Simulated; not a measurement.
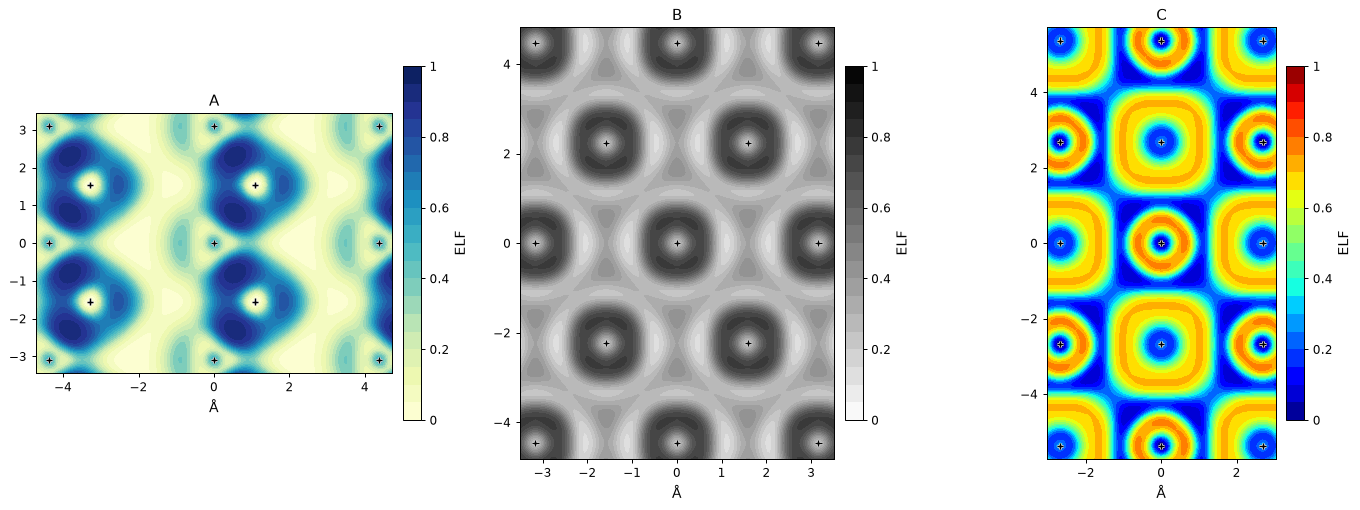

The ELF of 3 systems, each on a plane through atoms (crosses mark nuclei in the plane).

Theory: DFT PBE, scalar-relativistic, plane waves, PAW.

System 1: ScAs, the (010) plane of the conventional cell. Space group Fm-3m; changed on purpose from its base cell (volume × 0.94); computed pressure about 6 GPa in this cell.

```yaml
crystal:
  lattice:
    - [5.37204, 0.00000, 0.00000]
    - [0.00000, 5.37204, 0.00000]
    - [0.00000, 0.00000, 5.37204]
  atoms:
    - { symbol: Sc, position: [0.00000, 0.00000, 0.00000] }
    - { symbol: Sc, position: [0.50000, 0.50000, 0.00000] }
    - { symbol: Sc, position: [0.50000, 0.00000, 0.50000] }
    - { symbol: Sc, position: [0.00000, 0.50000, 0.50000] }
    - { symbol: As, position: [0.50000, 0.00000, 0.00000] }
    - { symbol: As, position: [0.00000, 0.50000, 0.00000] }
    - { symbol: As, position: [0.00000, 0.00000, 0.50000] }
    - { symbol: As, position: [0.50000, 0.50000, 0.50000] }
```

System 2: SiC, the (011) plane of the conventional cell. Space group F-43m.

```xyz
8
Lattice="4.3797 0.0000 0.0000 0.0000 0.0000 -4.3797 0.0000 4.3797 0.0000" Properties=species:S:1:pos:R:3 pbc="T T T"
Si    2.1899    0.0000   -2.1899
Si    0.0000    2.1899   -2.1899
Si    0.0000    0.0000    0.0000
Si    2.1899    2.1899    0.0000
C     1.0949    1.0949   -3.2848
C     3.2848    3.2848   -3.2848
C     3.2848    1.0949   -1.0949
C     1.0949    3.2848   -1.0949
```

System 3: Mo, the (011) plane of the conventional cell. Space group Im-3m; computed without spin polarisation.

```
Mo
1.0
     3.16044    0.00000    0.00000
     0.00000    3.16044    0.00000
     0.00000    0.00000    3.16044
Mo
2
Direct
  0.00000 0.00000 0.00000
  0.50000 0.50000 0.50000
```

Match each panel to its system.

Panel A is system 2, SiC: the plane holds Si and C. Si–C (1.90 Å): the ELF peaks at about 0.95 between the atoms (localised, covalent bonding). Panel B is system 3, Mo: the plane holds Mo. Mo–Mo (2.74 Å): the ELF is about 0.30 at the midpoint (no shared electron pair shows on this line). Panel C is system 1, ScAs: the plane holds Sc and As. Sc–As (2.69 Å): the ELF is about 0.45 at the midpoint.

Wall times: PBE cell relaxation, 5.7 s; PBE single point (2 runs, 2 atoms), 2.4 to 22 s each. They ran on one thread of Arm Neoverse V1 or Intel Xeon 6975P-C (Granite Rapids). Launch command: `dft run input.yaml --threads 1 --pin off --max-ram 2560MiB --backend cpu --events-out ev --progress --plain --runs-dir out`. Each time covers all that its run computed. The hosts were shared, so the times are rough. The program was a development build.
